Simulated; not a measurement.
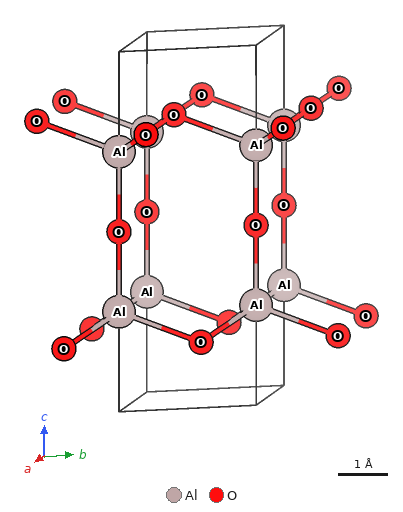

Crystalline Al$_{2}$O$_{3}$ (set up in P-3m1) (coarse preliminary run), before the relaxation. Style: ball-and-stick. Shown: the cell of the calculation, slightly off an axis.

The calculation used DFT LDA, scalar-relativistic, plane waves, PAW.

Input
```yaml
crystal:
  lattice:
    - [3.017482544, 0.0, 0.0]
    - [-1.508741272, 2.6132165386, 0.0]
    - [0.0, 0.0, 7.5746360022]
  atoms:
    - { symbol: Al, position: [0.0, 0.0, 0.277951] }
    - { symbol: Al, position: [0.0, 0.0, 0.722049] }
    - { symbol: O, position: [0.33333333, 0.66666667, 0.199454] }
    - { symbol: O, position: [0.66666667, 0.33333333, 0.800546] }
    - { symbol: O, position: [0.0, 0.0, 0.5] }
basis:
  ecutwfc: 420
kpoints:
  mp_grid: { grid: [6, 6, 4] }
hamiltonian:
  xc: lda
scf:
  occupations: { method: gaussian, width: 0.1 }
output:
  forces: true
  stress: true
  eigenvalues: true
relax:
  adjacent_minimum: "off"
  f_tol: 0.05
  max_steps: 80
  cell: { stress_tol: 0.5 }
```

Run as
```bash
dft run input.yaml --threads 2 --pin off --max-ram 5120MiB --backend cpu --events-out ev --progress --plain --runs-dir out
```

Where does the relaxation end?

Answer. The energy falls by 16.6 meV per atom in 3 accepted moves (4 points after the start). Largest force component: 0.46 eV/Å at the start, 0.0072 eV/Å at the end. Pressure: −8.33 GPa at the start and −0.40 GPa at the end. The SCF was repeated once at an unchanged geometry on a basis and grid sized afresh for the cell, which shifted the energy by 2.5 meV per atom at most. The largest moves relative to the cell, 0.008 Å, are those of Al1 and Al2. Al1 goes along −c. By element the largest moves are Al 0.008 Å, O 0.006 Å. Cell: a = b 3.017 → 2.965 Å (−1.7 %), c 7.575 → 7.437 Å (−1.8 %). Volume −5.2 %. Some distances before and after: Al1–O3 1.841 → 1.808 Å, Al1–O5 1.682 → 1.659 Å. The space group stays P-3m1 (No. 164). Cost: 4.8 s on 2 threads of Oxide Virtual Turin-like Processor (Zen 5), on a shared host, peak memory 0.34 GiB.

Step by step:

| step | E − E(0), meV/atom | largest force component, eV/Å | pressure, GPa | volume, Å³/atom | note |
| --- | --- | --- | --- | --- | --- |
| 0 | 0.00 | 0.4586 | -8.33 | 11.946 |  |
| 1 | -13.50 | 0.3432 | -4.49 | 11.542 |  |
| 2 | -19.43 | 0.0643 | 0.25 | 11.256 |  |
| 3 | -19.12 | 0.0076 | 0.00 | 11.325 |  |
| 4 | -16.64 | 0.0072 | -0.40 | 11.325 | same geometry, new basis |

After the run, drawn alike:

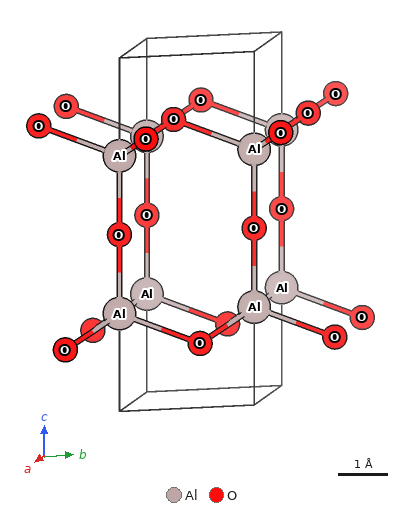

Limits of the set-up: without a dispersion correction the spacing of layers or molecules that only dispersion holds together is unreliable.
